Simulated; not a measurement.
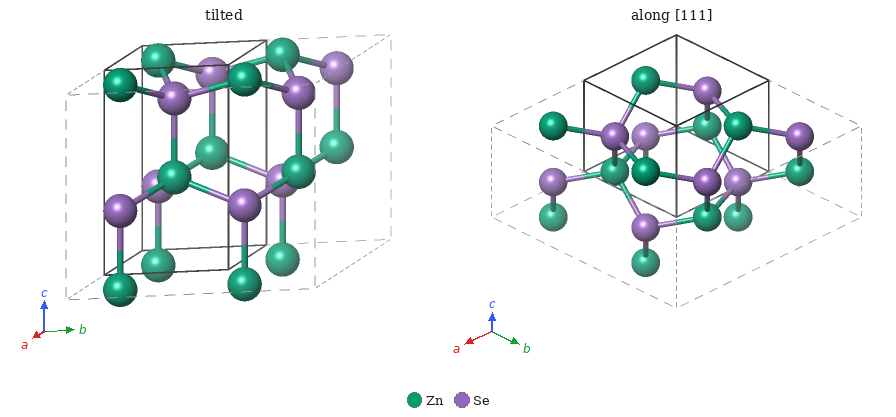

The image is a ball-and-stick drawing of a crystal, viewed slightly off an axis and along [111]. One conventional unit cell is drawn solid; the view covers 2×2×1 cells. Cell: a = 3.980 Å, b = 3.980 Å, c = 6.530 Å, α = 90.00°, β = 90.00°, γ = 120.00°.

Description:

- The structure is one of ZnSe.
- Space group: P6_3mc (No. 186). Lattice: primitive hexagonal.
- This arrangement goes by the name wurtzite.
- One cell contains 2 Zn, 2 Se, 4 atoms in all.
- Zn bonds to four Se in a tetrahedral arrangement at about 2.4 to 2.5 Å. Each Se atom is coordinated by four Zn in a tetrahedral arrangement at about 2.4 to 2.5 Å.
- The bonds build a three-dimensional framework.

The cell started as a structure as deposited in the Crystallography Open Database. Earlier steps of the study may have refined or changed the cell and positions. It was run through an electronic-structure code as a DFT input.

The PBE single point behind this (16 atoms in its input) needed 7.1 s on 4 threads (processor not recorded). The command was `dft run input.yaml --threads 4 --pin off --max-ram 5120MiB --backend cpu --events-out ev --progress --plain --runs-dir out`. The program was a development build.
